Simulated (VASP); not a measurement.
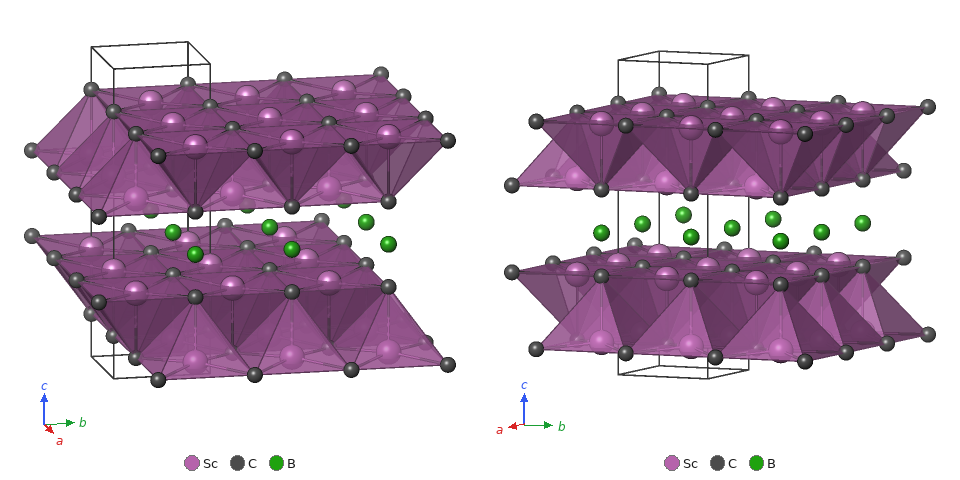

Polyhedra are drawn about Sc (bonds: C–Sc below 2.7 Å); other atoms are plain spheres. Two views of the same piece.

Sc₂BC₂ (space group I4/mmm, No. 139). Coordinates: an entry of the Crystallography Open Database, as set up for an electronic-structure calculation.

**What figure surrounds each Sc atom, and what does it share with the other drawn polyhedra?**

Sc: ScC5 square pyramid, sharing edges with eight neighbours and corners with four neighbours.

**What is the connectivity of the polyhedra: isolated, groups, chains, layers or framework?**

They form layers of corner- and edge-sharing square pyramids parallel to (001). Their corner atoms also have B as close neighbours (those links are not drawn).

**How far apart are the centres of linked polyhedra?**

Centre to centre across a shared edge: 3.14 to 3.33 Å; across a shared corner: 4.70 Å.

Timing: the PBE single point behind this (5 atoms in its input) needed 17 min (wall time) on one MPI rank of AMD EPYC 7R43 (Zen 3). The command was `mpirun -np 1 vasp_std > vasp.out`. The host was shared, so the time is rough.
